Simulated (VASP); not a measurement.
Consider VO2.

```
V O
1.0
     4.50720    0.00000    0.00000
     0.00000    4.50720    0.00000
     0.00000    0.00000    3.04445
V O
2 4
Direct
  0.50000 0.50000 0.50000
  0.00000 0.00000 0.00000
  0.20036 0.79964 0.50000
  0.79964 0.20036 0.50000
  0.70036 0.70036 0.00000
  0.29964 0.29964 0.00000
```

Space group P4₂/mnm; a cell that goes back to a database of computed crystals (as listed there, or changed since), not necessarily the ambient phase; computed pressure about −8 GPa in this cell; spin-polarised.

The calculation used VASP 6.6.1, Kohn-Sham DFT of a periodic cell, PBE, VASP PAW PBE potentials, recommended.

> What will maps of the valence pseudo-density and spin density show?

V–O (1.91 Å): ρ is about 0.77 e/Å³ halfway.
V–O (1.99 Å): ρ is about 0.64 e/Å³ halfway.
The largest spin moments sit on V: +1.1 μB (×2) in one cell of 6 atoms, with smaller moments on O (up to −0.07 μB): parallel main moments (a ferromagnetic arrangement) in this solution. The cell of the calculation (6 atoms) carries 2.0 μB of net spin moment.

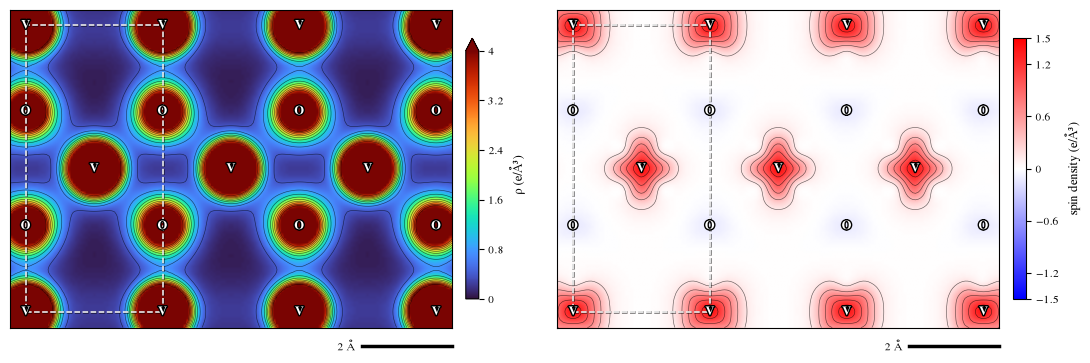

Computed valence pseudo-density and spin density on the (110) plane of the conventional cell, in this order. 

In a PAW calculation such maps are meaningful between the atoms, not at the nuclei.

The PBE single point behind this (6 atoms in its input) needed 2.7 min of wall time on one MPI rank of AMD EPYC 9R45 (Zen 5). Command: `mpirun -np 1 vasp_std > vasp.out`. The host was shared with other jobs, which can slow a run.
